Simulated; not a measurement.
System: LaI₂, space group I4/mmm (No. 139).

Starting cell:
```
CELL_PARAMETERS angstrom
-1.96100 1.96100 6.98500
1.96100 -1.96100 6.98500
1.96100 1.96100 -6.98500
ATOMIC_POSITIONS crystal
La 0.00000 0.00000 0.00000
I 0.36500 0.36500 0.00000
I 0.63500 0.63500 0.00000
```

One of the inputs:
```
crystal:
  lattice:
    - [-1.967514998, 1.967514998, 7.0082061505]
    - [1.967514998, -1.967514998, 7.0082061505]
    - [1.967514998, 1.967514998, -7.0082061505]
  atoms:
    - { symbol: La, position: [0.0, 0.0, 0.0] }
    - { symbol: I, position: [0.365, 0.365, 0.0] }
    - { symbol: I, position: [0.635, 0.635, 0.0] }
kpoints:
  mp_grid: { grid: [9, 9, 9] }
scf:
  occupations: { method: fermi_dirac, width: 0.02 }
hamiltonian:
  xc: pbesol
  pseudopotentials: { kind: paw }
output:
  forces: true
  stress: true
  eigenvalues: true
  efg: { contact_densities: true }
  write_density: true
  write_potential: true
  elf: true
  volumetric_format: npy
```

Launched with:
```bash
dft run input.yaml --threads 1 --pin off --max-ram 4096MiB --backend cpu --events-out ev --progress --plain --runs-dir out
```

How it was computed, with an electronic-structure code: periodic Kohn-Sham DFT of a crystal at fixed atoms, scaled to the stated factor times the given cell; pressure positive in compression. Level: PBEsol.

```json
{"setting": "method", "value": "frozen-core PAW"}
{"setting": "relativity", "value": "scalar"}
{"setting": "k mesh", "value": "9×9×9"}
{"setting": "occupations", "value": "Fermi–Dirac"}
{"setting": "smearing width", "value": "0.02 eV"}
{"setting": "wave cutoff", "value": "420 eV"}
{"setting": "PAW set", "value": "soft_2"}
```

V(given) is 35.81 Å³/atom.

What does the calculation give for the pressure and largest field gradient Vzz against V/V(given)? The V/V(given) takes the values 0.94, 0.98, 1.01, 1.04.

The pressure falls from 1.404 GPa at V/V(given) 0.94 to −2.531 GPa at 1.04, and changes sign near 0.97. The largest field gradient Vzz rises from 6.478 1e21 V/m² at V/V(given) 0.94 to 6.899 1e21 V/m² at 1.04.

```tsv
V/V(given)	pressure (GPa)	largest field gradient Vzz (1e21 V/m²)
0.94	1.404	6.478
0.98	-0.452	6.672
1.01	-1.584	6.785
1.04	-2.531	6.899
```

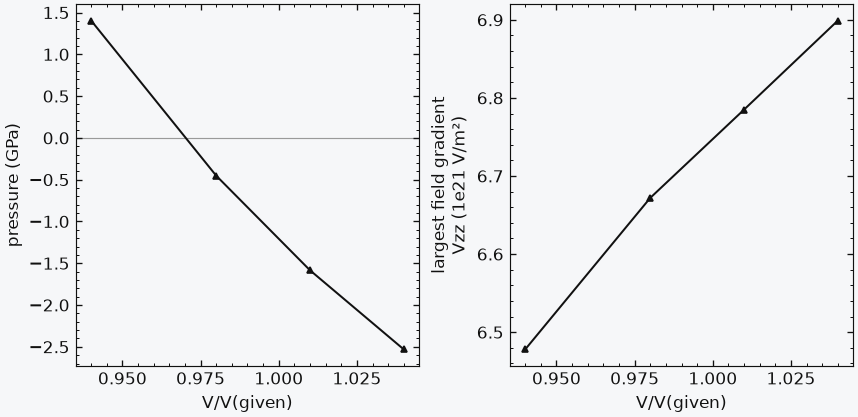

Note: PAW files made with PBE; field gradient without spin-orbit coupling on heavy atoms; no gap: field gradients move with the k mesh; no spin-orbit coupling on heavy atoms; the atomic fractions, and in a volume scan the shape, are frozen while scaling, which makes layered, chain and framework solids too stiff.

Cost: 4 timed runs behind this (inputs of 3 atoms) took 9.5 to 17 s of wall time each, on one thread of Intel Xeon Platinum 8488C (Sapphire Rapids). The hosts were shared with other jobs. The program was a development build.
